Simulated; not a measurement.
## Run report: MoP, single-point calculation

System: MoP (slab, 14 atoms in the cell).
Method: DFT PBE, scalar-relativistic, plane waves, PAW, no spin polarisation.

The structure derives from an entry of the Crystallography Open Database. It belongs to a series of runs on one base structure; here: (1 1 0) slab cut from the bulk. Figures and captions count atoms from 1; the log counts them from 0 in places.

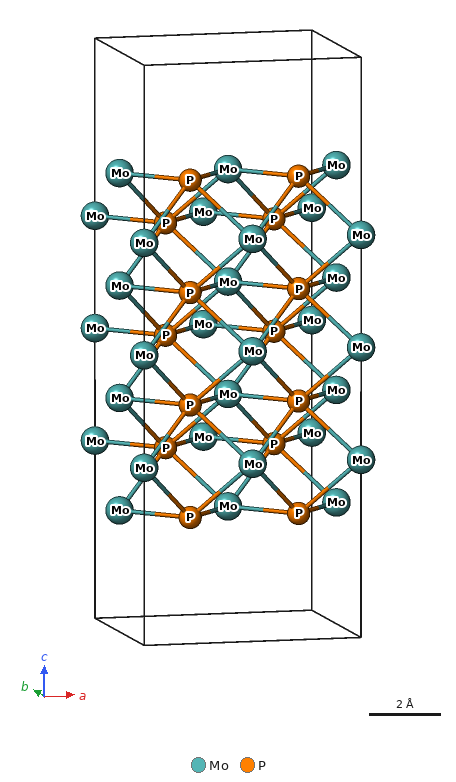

Figure 1. The structure as given in the input (ball-and-stick view of the 2 × 1 repeat of the cell, with the vacuum cut short, seen slightly off an axis). An atom can appear more than once, as a periodic image. Near neighbours in the periodic cell (some may lie outside the picture): Mo has 4 P at 2.46 Å; P has 4 Mo at 2.46 Å; Mo has 6 P at 2.46 Å; P has 6 Mo at 2.46 Å.

## Input
```yaml
crystal:
  lattice:
    - [3.1952266616, 0.0, 0.0]
    - [0.0, 5.6136513295, 0.0]
    - [0.0, 0.0, 24.7231293187]
  atoms:
    - { symbol: Mo, position: [0.0, 0.5, 0.3033596558] }
    - { symbol: P, position: [0.5, 0.1666666667, 0.3033596558] }
    - { symbol: Mo, position: [0.0, 0.0, 0.3689064372] }
    - { symbol: P, position: [0.5, 0.6666666667, 0.3689064372] }
    - { symbol: Mo, position: [0.0, 0.5, 0.4344532186] }
    - { symbol: P, position: [0.5, 0.1666666667, 0.4344532186] }
    - { symbol: Mo, position: [0.0, 0.0, 0.5] }
    - { symbol: P, position: [0.5, 0.6666666667, 0.5] }
    - { symbol: Mo, position: [0.0, 0.5, 0.5655467814] }
    - { symbol: P, position: [0.5, 0.1666666667, 0.5655467814] }
    - { symbol: Mo, position: [0.0, 0.0, 0.6310935628] }
    - { symbol: P, position: [0.5, 0.6666666667, 0.6310935628] }
    - { symbol: Mo, position: [0.0, 0.5, 0.6966403442] }
    - { symbol: P, position: [0.5, 0.1666666667, 0.6966403442] }
basis:
  ecutwfc: 420
kpoints:
  mp_grid: { grid: [11, 6, 1] }
hamiltonian:
  xc: pbe
scf:
  occupations: { method: gaussian, width: 0.1 }
output:
  forces: true
  stress: true
  eigenvalues: true
  write_density: true
  write_potential: true
  elf: true
  volumetric_format: npy
efield:
  axis: 3
  dipole_correction: true
  ramp_width: 0.04
```

Hardware: 1 thread of Intel Xeon @ 2.50GHz (Skylake/Cascade Lake), 189 GiB of memory available, shared host.

Run as:
```bash
dft run input.yaml --threads 1 --pin off --max-ram 2560MiB --backend cpu --events-out ev --progress --plain --runs-dir out
```

## Log
```
Engine: dft, x86_64-unknown-linux-gnu
Pseudopotentials: kind: paw
Pseudopotential: Mo, paw, valence charge 14, recommended cutoff 420 eV (normal), Mo.paw
Pseudopotential: P, paw, valence charge 5, recommended cutoff 420 eV (normal), P.paw
Functional definition: PBE
  parameter kappa = 0.804
  parameter beta = 0.06672455060314922
  exchange = pbe_x(kappa = kappa, mu = beta*pi^2/3)
  correlation = pbe_c(beta = beta)
Crystal: 14 atoms, lattice volume = 443.456 Å³
Basis set: ecut = 420 eV, 8731 PW (Γ), exchange–correlation on 48×80×360 points (8 copies of the dense FFT grid, shifted against one another)
Bands: 81, of which v1, the nominal top of the filled ones, is band 67 counted from 1 (66 counted from 0)
Symmetry: 2 space group operations
k-points: 24 of 66 (time reversal used)
Non-local potential: Mo, projectors of the file, l = 0: 3, l = 1: 2, l = 2: 2, l = 3: 1
Non-local potential: P, projectors of the file, l = 0: 2, l = 1: 2, l = 2: 2
PAW form: soft (Blöchl's): semilocal exchange-correlation on the pseudo side does not see the compensation charge
PAW one-centre angular grid: Mo, 590 points (default); XC on 64 Gauss nodes
PAW one-centre angular grid: P, 110 points (default); XC on 64 Gauss nodes
Initial density: superposition of atomic densities (neutral atoms: chi_scale 0, normalization atom), corrected by the library's trained network
Initial wavefunctions: pseudopotential atomic-orbital guess
Functional: x = pbe(κ = 0.804, μ = 0.2195149727645171), c = pbe(β = 0.06672455060314922)
SCF iter   1: F=—  HF=-39985.599613 eV  |F-HF|=—  |Δ(HF+E_count)|=         —  Δρ=7.84e-3  dr2=1.80e0  ethr=1.77e-3  p=0.000 e·Å  D=2.22e-14 V/Å  ΔV_dip=-0.00 eV  dr2_dipole=6.84e-6  V_vac-E_F(+/−)=3.85/3.85 eV  ⟨swp⟩=8.4  Hψ=9834  notcnv=0
efield: sawtooth ramp at fractional position 0.9800 (placed from the atoms, in the widest stretch of the axis that holds none; the zero of the levels goes with the place), width 0.0400; the density the first Hamiltonian is built on has a dipole p = 0.000 e·Å; the dipole correction subtracts the counter field D = 2.22e-14 V/Å, which shifts the + side's vacuum level by -0.00 eV against the − side's; the planar-averaged density in the ramp window peaks in size at 2.0e-5 e/Å³
preconditioner: auto → LDOS  [metal: Δε(μ)=0.007 eV  Ē_g=6.101 eV  σ=0.100 eV  W_gap=0.04  n_scr=64 (ndim 8)  ℏωp=15.5 eV  f_vac=0.469  D(μ)=12.81/eV (n_scr^D=82)  β→1.0]
SCF iter   2: F=—  HF=-39985.558946 eV  |F-HF|=—  |Δ(HF+E_count)|=   4.07e-2  Δρ=2.68e-3  dr2=5.23e-2  ethr=1.35e-3  p=-0.000 e·Å  D=-2.74e-5 V/Å  ΔV_dip=0.00 eV  dr2_dipole=7.32e-6  V_vac-E_F(+/−)=4.05/4.05 eV  ⟨swp⟩=2.0  Hψ=2353  notcnv=0  defer=12
SCF iter   3: F=—  HF=-39985.557911 eV  |F-HF|=—  |Δ(HF+E_count)|=   1.04e-3  Δρ=1.39e-3  dr2=1.06e-2  ethr=3.93e-5  p=-0.000 e·Å  D=-8.96e-6 V/Å  ΔV_dip=0.00 eV  dr2_dipole=1.38e-7  V_vac-E_F(+/−)=4.12/4.12 eV  ⟨swp⟩=2.1  Hψ=3058  notcnv=0  defer=71
SCF iter   4: F=—  HF=-39985.555657 eV  |F-HF|=—  |Δ(HF+E_count)|=   2.25e-3  Δρ=3.03e-4  dr2=9.14e-4  ethr=7.99e-6  p=-0.000 e·Å  D=-5.88e-6 V/Å  ΔV_dip=0.00 eV  dr2_dipole=3.35e-8  V_vac-E_F(+/−)=4.14/4.14 eV  ⟨swp⟩=2.0  Hψ=2934  notcnv=0  defer=71
SCF iter   5: F=—  HF=-39985.555666 eV  |F-HF|=—  |Δ(HF+E_count)|=   8.16e-6  Δρ=1.20e-4  dr2=2.26e-4  ethr=6.87e-7  p=-0.000 e·Å  D=-2.79e-6 V/Å  ΔV_dip=0.00 eV  dr2_dipole=3.22e-10  V_vac-E_F(+/−)=4.16/4.16 eV  ⟨swp⟩=3.2  Hψ=3789  notcnv=0  defer=71
SCF iter   6: F=—  HF=-39985.555656 eV  |F-HF|=—  |Δ(HF+E_count)|=   9.15e-6  Δρ=5.96e-5  dr2=3.04e-5  ethr=1.70e-7  p=-0.000 e·Å  D=-1.07e-6 V/Å  ΔV_dip=0.00 eV  dr2_dipole=6.51e-10  V_vac-E_F(+/−)=4.17/4.17 eV  ⟨swp⟩=2.1  Hψ=2789  notcnv=0  defer=71
SCF iter   7: F=—  HF=-39985.555609 eV  |F-HF|=—  |Δ(HF+E_count)|=   4.72e-5  Δρ=2.08e-5  dr2=4.37e-6  ethr=2.29e-8  p=-0.000 e·Å  D=-3.02e-7 V/Å  ΔV_dip=0.00 eV  dr2_dipole=3.38e-10  V_vac-E_F(+/−)=4.18/4.18 eV  ⟨swp⟩=2.1  Hψ=2852  notcnv=0  defer=18
SCF iter   8: F=—  HF=-39985.555611 eV  |F-HF|=—  |Δ(HF+E_count)|=   1.80e-6  Δρ=8.97e-6  dr2=8.01e-7  ethr=3.29e-9  p=-0.000 e·Å  D=-1.01e-7 V/Å  ΔV_dip=0.00 eV  dr2_dipole=1.40e-12  V_vac-E_F(+/−)=4.18/4.18 eV  ⟨swp⟩=2.1  Hψ=2838  notcnv=0  defer=18
SCF iter   9: F=-39985.555611 eV  HF=-39985.555611 eV  |F-HF|=3.86e-8  |Δ(HF+E_count)|=   2.65e-7  Δρ=3.14e-6  dr2=6.36e-8  ethr=7.52e-11  p=-0.000 e·Å  D=-1.32e-8 V/Å  ΔV_dip=0.00 eV  dr2_dipole=3.48e-12  V_vac-E_F(+/−)=4.18/4.18 eV  ⟨swp⟩=18.6  Hψ=18462  notcnv=0
SCF 1 converged in 9 iterations: F = -39985.555611 eV  dr2 = 6.36e-8
  greatest PAW one-centre occupation: 0.998 electrons in one spin orbital (limit 2), on the Mo atom at site 10 (counted from 0), in its partial waves of l = 0
WARN: The output density's exchange-correlation potential varies sharply where the density is thin. Do not read a vacuum level from v_tot or v_xc, or from such a field of the output density. On a cell that repeats whose density bears no net charge and no dipole along the vacuum's axis use v_es (v_loc + v_h of the components); under efield.dipole_correction with no amplitude use v_es + v_field, which holds any external_charges[].barrier, or the levels of the report's work_function block, which leave it out; under a non-zero efield.amplitude the vacuum is tilted and has no level; on a cell that repeats and bears such a dipole with no correction it is tilted too, and efield.dipole_correction with no amplitude gives each side of its ramp a level where efield: is served; in a cell that repeats whose density bears a net charge (total_charge, or a fill off its count) it is curved and has none; of a slab under crystal.periodic whose density bears no net charge use v_es, which has a level on each side, short of where the two are joined; of another it falls or rises all the way out and has none; of a slab beside external_charges read slab_vacuum_level instead, which it has where they leave it neutral. The grid or the basis barely resolves most such structure, and the values can differ between equally converged runs; as a rule a tighter scf.convergence.dr2_threshold does not remove it. Where the density itself ripples (under the LDA too) a higher basis.ecutwfc lessens it. The files hold the spikes' plane waves up to the density's cutoff. Files: v_tot_of_output_density and the like, and their columns of v_z.tsv (output.write_potential); v_xc_of_output_density and the like, and their columns of v_comp_z.tsv (output.write_potential_components). Measured: with its Gaussian average of σ = 0.25 Å subtracted twice, the exchange-correlation potential is over 0.1 eV at 198 of the grid points where the equally averaged density (valence and model cores) is under 1e-3 e/Å³, and 0.785 eV at the most among them, at an averaged density of 3.8e-8 e/Å³. The input density's (outcome.potential() and, of a run that writes arrays, v_tot and v_xc) is over 0.1 eV, so measured, at 196 points of its own thin density, 0.151 eV at the most. See output.write_potential in the manual, Limitations
SCF converged after 9 iterations
Free energy (F): -39985.555611 eV
Harris-Foulkes:  -39985.555611 eV  (|F-HF|=3.86e-8)
Internal energy: -39985.493330 eV  (E = F + TS)
E sigma→0 (E₀):  -39985.524471 eV
Entropy (-TS):   -0.062281 eV (-4.449 meV/atom)
Fermi energy:    5.551275 eV
Dipole field:    D = 0.000002 V/Å  (p = 0.000004 e·Å, saw-weighted, corrected)
Work function:   Φ+ = 4.1790 eV   Φ− = 4.1790 eV
Levels:          The Fermi level and band energies are counted from a zero that moves with the ramp; work functions are not
--- Per-component energies (eV) ---
  E_band       = -1963.478231
  E_kinetic    = 3598.534724
  E_local      = -115623.347823  (includes V_loc(G=0)·N_el)
  E_nonlocal   = 1237.079119
  E_hartree    = 55960.714480
  E_xc         = -1719.949836
  E_vxc        = -2035.390642  (∫ρ·V_xc dr)
  E_paw        = -26395.704379  (= ΣΔE_a)
  E_vpaw       = -1061.795239  (= ΣTr[D̂ρ^β])
  E_aug_tail   = 0.000365  (compensation charges beyond the density's cutoff)
  E_efield     = 0.000000  (sawtooth field / dipole correction)
  E_vefield    = 0.000000  (∫n·V_field dr)
  E_ewald      = 42957.180019
  E_smearing   = -0.062281  (= −TS)
  E_closure    = -0.000000  (closes the sum)
  Σ components = -39985.555611   (vs F -39985.555611, Δ=0.00e0)
--- Forces (eV/Å), atoms counted from 1 ---
  atom   1  Mo     0.00000000    -0.83925893     1.73563461
  atom   2  P      0.00000000     0.94746364    -0.79813042
  atom   3  Mo     0.00000000     0.26737293     0.61964122
  atom   4  P      0.00000000    -0.25563676    -1.07590606
  atom   5  Mo     0.00000000    -0.04803386    -0.31872968
  atom   6  P      0.00000000    -0.05570092    -0.12994503
  atom   7  Mo     0.00000000     0.00743286    -0.00000040
  atom   8  P      0.00000000    -0.03995620     0.00000009
  atom   9  Mo     0.00000000    -0.04803408     0.31872891
  atom  10  P      0.00000000    -0.05570025     0.12994441
  atom  11  Mo     0.00000000     0.26737255    -0.61964054
  atom  12  P      0.00000000    -0.25563671     1.07590684
  atom  13  Mo     0.00000000    -0.83925830    -1.73563361
  atom  14  P      0.00000000     0.94746369     0.79813060
  max |Σ_I F_I| component: 1.10e-4 eV/Å
--- Stress (GPa, compression-positive) ---
       -2.197837       0.000000       0.000000
        0.000000      -2.740698       0.000000
        0.000000       0.000000      -1.699037
  P = ⅓ Tr σ = -2.2125 GPa (-22.125 kbar)
--- Band table (eV; the first three rows and the last of 24) ---
  k-point 0: bands = ["-55.6713", "-55.6506", "-55.6481", "-55.6229", "-55.6226", "-55.4610", "-55.4610", "-29.9134", "-29.8649", "-29.8558", "-29.8456", "-29.7962", "-29.7911", "-29.7733", "-29.7621", "-29.7605", "-29.7320", "-29.7318", "-29.7115", "-29.6994", "-29.6620", "-29.6384", "-29.6236", "-29.6085", "-29.5605", "-29.5595", "-29.3989", "-29.3989", "-8.0000", "-7.2597", "-6.3282", "-5.5487", "-5.5085", "-5.0062", "-4.9098", "-1.3968", "-0.8966", "-0.6539", "-0.3977", "0.3469", "0.7815", "0.9050", "1.5131", "1.5424", "1.7843", "1.8246", "1.9283", "1.9357", "2.0865", "2.3950", "2.4478", "2.4659", "2.5392", "3.0373", "3.0475", "3.5915", "3.6066", "3.7248", "3.8033", "4.2923", "4.4932", "4.5374", "4.7304", "4.7899", "4.9098", "5.1626", "5.3715", "5.4252", "5.5111", "5.5368", "5.7628", "6.0075", "6.1183", "6.2439", "6.3771", "6.7823", "6.7845", "6.9726", "7.0406", "7.0800", "7.6263"]
  k-point 1: bands = ["-55.6698", "-55.6501", "-55.6494", "-55.6231", "-55.6230", "-55.4611", "-55.4611", "-29.9003", "-29.8812", "-29.8766", "-29.8295", "-29.7939", "-29.7725", "-29.7711", "-29.7641", "-29.7589", "-29.7325", "-29.7323", "-29.7168", "-29.6916", "-29.6621", "-29.6510", "-29.6185", "-29.6103", "-29.5651", "-29.5621", "-29.3989", "-29.3989", "-7.8790", "-7.1525", "-6.2531", "-5.7935", "-5.5561", "-5.1359", "-5.0042", "-1.1730", "-0.9245", "-0.8017", "-0.4521", "0.2471", "0.8313", "1.1324", "1.4995", "1.5738", "1.8538", "1.9333", "1.9599", "2.0048", "2.0541", "2.3215", "2.4044", "2.5286", "2.5858", "2.9611", "3.0275", "3.5393", "3.6214", "3.6594", "3.8806", "4.1122", "4.5143", "4.5340", "4.6047", "4.6060", "4.9949", "5.0636", "5.2423", "5.5701", "5.5723", "5.6082", "5.8263", "5.9829", "6.1381", "6.3634", "6.6684", "6.8824", "7.0679", "7.1179", "7.2052", "7.3926", "7.4954"]
  k-point 2: bands = ["-55.6658", "-55.6528", "-55.6490", "-55.6240", "-55.6236", "-55.4612", "-55.4612", "-29.9129", "-29.8933", "-29.8499", "-29.8314", "-29.7875", "-29.7710", "-29.7697", "-29.7621", "-29.7339", "-29.7336", "-29.7329", "-29.7153", "-29.6883", "-29.6762", "-29.6644", "-29.6188", "-29.6136", "-29.5696", "-29.5664", "-29.3991", "-29.3991", "-7.5299", "-6.8449", "-6.3637", "-6.0521", "-5.8720", "-5.2525", "-5.2392", "-1.0811", "-1.0622", "-0.5779", "-0.3750", "0.0226", "0.6899", "0.9943", "1.7693", "1.8317", "1.9084", "1.9226", "2.1514", "2.2017", "2.2268", "2.3434", "2.3469", "2.6617", "2.6737", "2.7862", "3.0879", "3.4197", "3.4638", "3.5789", "3.6266", "3.9577", "4.0951", "4.4147", "4.5500", "4.8393", "4.8711", "5.1990", "5.3536", "5.5294", "5.7564", "5.8133", "5.8414", "5.9420", "6.5757", "6.6507", "6.8508", "6.9987", "7.3100", "7.4044", "7.5377", "7.6422", "7.7327"]
  k-point 23: bands = ["-55.6440", "-55.6374", "-55.6302", "-55.6062", "-55.6055", "-55.4444", "-55.4444", "-30.0432", "-30.0369", "-30.0254", "-29.9919", "-29.9884", "-29.8798", "-29.8572", "-29.7979", "-29.7704", "-29.7474", "-29.6859", "-29.6818", "-29.6593", "-29.6555", "-29.6454", "-29.6332", "-29.6332", "-29.5973", "-29.5920", "-29.5424", "-29.5399", "-5.6677", "-5.6612", "-5.5228", "-5.4247", "-5.3852", "-4.5265", "-4.5262", "-0.9471", "-0.9064", "-0.6161", "-0.5809", "-0.5355", "0.3575", "0.4356", "0.5433", "0.6438", "0.8458", "0.8580", "1.3022", "1.3509", "1.5424", "1.5803", "1.8663", "2.0450", "2.0716", "2.1089", "3.2708", "3.4266", "3.4475", "3.7011", "3.7058", "3.8225", "4.0257", "4.7435", "4.9081", "5.1624", "5.4871", "5.5307", "5.5751", "5.6636", "6.0942", "6.2800", "6.6734", "6.6767", "7.1048", "7.1135", "7.2539", "7.2846", "7.3249", "7.4584", "7.4983", "8.2421", "8.3279"]
```

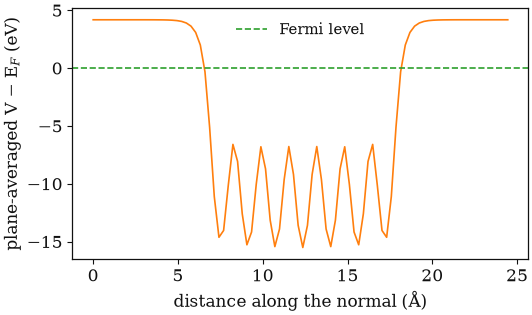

Figure 2. Plane average of the electrostatic potential energy of an electron across the cell, from the Fermi level. The vacuum level lies 4.18 eV above the Fermi level.

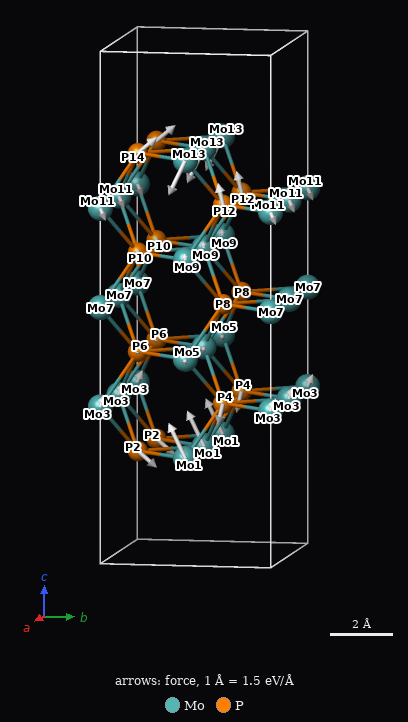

Figure 3. Forces on the atoms as white arrows (ball-and-stick view of the 2 × 1 repeat of the cell, with the vacuum cut short, seen slightly off an axis; atoms are numbered from 1 in the order of the input); the smallest are left out. The largest act on Mo1, Mo13 (1.93 eV/Å); P2, P14 (1.24 eV/Å); P4, P12 (1.11 eV/Å); Mo3, Mo11 (0.67 eV/Å). The geometry is not a stationary point of this energy.

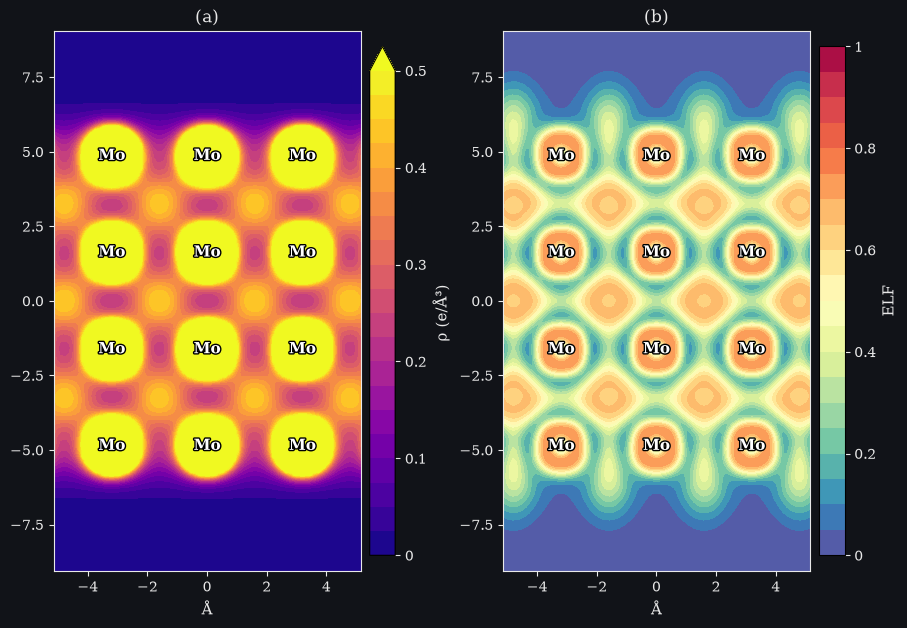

Figure 4. (a) valence electron density; (b) electron localisation function on the (010) plane of the calculation cell, a cut from vacuum to vacuum. The section cuts through Mo sites. The density dies away to nearly zero in the vacuum. The strong features right at Mo lie inside the PAW spheres (semicore, d or f shells) and say nothing about bonding. The plotted fields are those of the smooth pseudo-waves, so they aren't physical inside the PAW spheres.

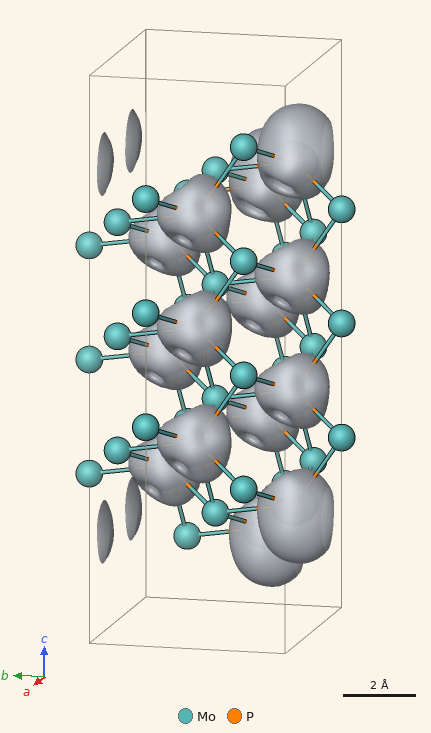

Figure 5. Isosurface of the ELF at 0.7 (grey), seen at an oblique angle. Only the valence region is drawn (cores and ρ < 0.01 e/Å³ removed). Sticks mark near contacts. Profiles from the grid: Mo–P (2.46 Å): the ELF is about 0.45 at the midpoint.

## Key numbers

```tsv
quantity	value
outcome	converged
electrons treated	133
free energy	−39985.5556 eV
work function, top face	4.18 eV
work function, bottom face	4.18 eV
Fermi energy	5.551 eV
gap on the k-point mesh	none (metallic)
work function (upper face)	4.18 eV
largest force (length of the vector)	1.928 eV/Å
wall time	3.9 min
peak memory	0.96 GiB
```

## Remarks

Warnings of the run: the exchange-correlation potential is rough where the density is thin.
